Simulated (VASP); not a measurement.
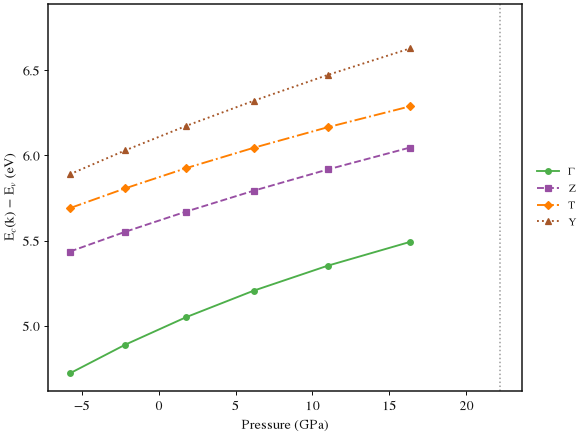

Lowest conduction level at each named k point, counted from the valence-band top at Γ. In reduced coordinates of the cell that was run, Z is (0, 0, −0.5), T is (−0.5, −0.5, −0.5) and Y is (−0.5, −0.5, 0). One run is left out (dotted line).

System: Si₂N₂O, space group Cmc2_1, 10 atoms in the primitive cell. The cell is scaled at fixed shape and fractional positions. At 11.81 Å³/atom, a = 5.22 Å, b = 5.22 Å, c = 4.85 Å, α = 90.00°, β = 90.00°, γ = 63.54°. Method: PBE, VASP PAW PBE potentials, release 64 (Si, O, N), no spin polarisation, no spin-orbit coupling, 6×6×6 k mesh, 520 eV cutoff (VASP).

| pressure | Γ (eV) | Z (eV) | T (eV) | Y (eV) | volume (Å³/atom) |
| --- | --- | --- | --- | --- | --- |
| −5.8 GPa | 4.72 | 5.44 | 5.69 | 5.89 | 12.52 |
| −2.2 GPa | 4.89 | 5.55 | 5.81 | 6.03 | 12.28 |
| 1.8 GPa | 5.05 | 5.67 | 5.93 | 6.17 | 12.05 |
| 6.2 GPa | 5.21 | 5.79 | 6.04 | 6.32 | 11.81 |
| 11.0 GPa | 5.35 | 5.92 | 6.17 | 6.47 | 11.58 |
| 16.3 GPa | 5.49 | 6.05 | 6.29 | 6.63 | 11.34 |

### What does the missing run, at 22.2 GPa, give?

Fits through the other points give 5.60 eV at Γ, 6.17 eV at Z, 6.40 eV at T and 6.78 eV at Y (parabolas). The run itself gives 5.62, 6.18, 6.41 and 6.79 eV, within 0.02 eV of the estimates.

### Which of these conduction levels is lowest, and does that change?

The lowest is the one at Γ, over the whole range, so among these points the gap stays direct.

LDA, GGA and most meta-GGA functionals understate gaps.

Wall times with 10 atoms in the input: PBE equation of state (6 runs), 2.8 to 4 min each; PBE single point, 4.1 min. They ran on one MPI rank of Intel Xeon Platinum 8488C (Sapphire Rapids). Launch command: `mpirun -np 1 vasp_std > vasp.out`. The times give a sense of scale, and aren't a controlled comparison. The hosts were shared with other jobs.
